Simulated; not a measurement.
The coordinates of a crystal:

```
CELL_PARAMETERS angstrom
3.15800 0.00000 0.00000
-1.57900 2.73491 0.00000
0.00000 0.00000 18.48999
ATOMIC_POSITIONS crystal
W 0.00000 0.00000 0.00000
S 0.66667 0.33333 0.08363
S 0.33333 0.66667 0.24767
W 0.66667 0.33333 0.33333
S 0.33333 0.66667 0.41697
S 0.00000 0.00000 0.58100
W 0.33333 0.66667 0.66667
S 0.00000 0.00000 0.75030
S 0.66667 0.33333 0.91433
```

What crystal do these data define?

It has the composition WS2. Space group: R3m (No. 160). Lattice: rhombohedral (trigonal R). The cell has 9 atoms, namely 3 W, 6 S. The W atoms are each bonded to six S in a trigonal prismatic arrangement at 2.39 to 2.42 Å. Around each S lie three W in a trigonal pyramidal arrangement at 2.39 to 2.42 Å. Not all metal-metal contacts are counted. The bonds build WS2 layers parallel to (001).

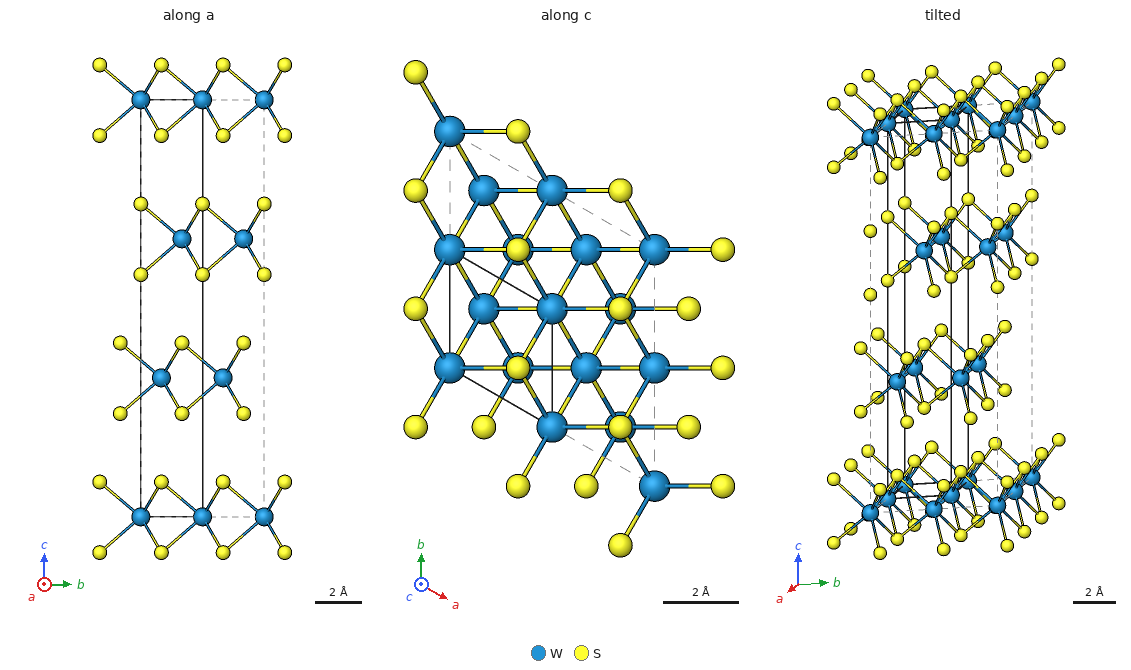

Shown here is a ball-and-stick view of the crystal, taken along the a axis, along the c axis and slightly off an axis. The solid frame is a single conventional unit cell within a 2×2×1 block. Some neighbours outside the box are added.

The structure comes from a structure as deposited in the Crystallography Open Database. Earlier steps of the study, as a rule a relaxation of our own, may have changed the cell and positions, so they can lie some per cent off the listed ones. An electronic-structure calculation with the program was run on it.

The PBEsol single point behind this (12 atoms in its input) took 9.3 s on 2 threads of Intel Xeon 6975P-C (Granite Rapids), with a peak memory of 0.73 GiB. The command was `dft run input.yaml --threads 2 --pin off --max-ram 5120MiB --backend cpu --events-out ev --progress --plain --runs-dir out`. The host was shared, and the program was a development build.
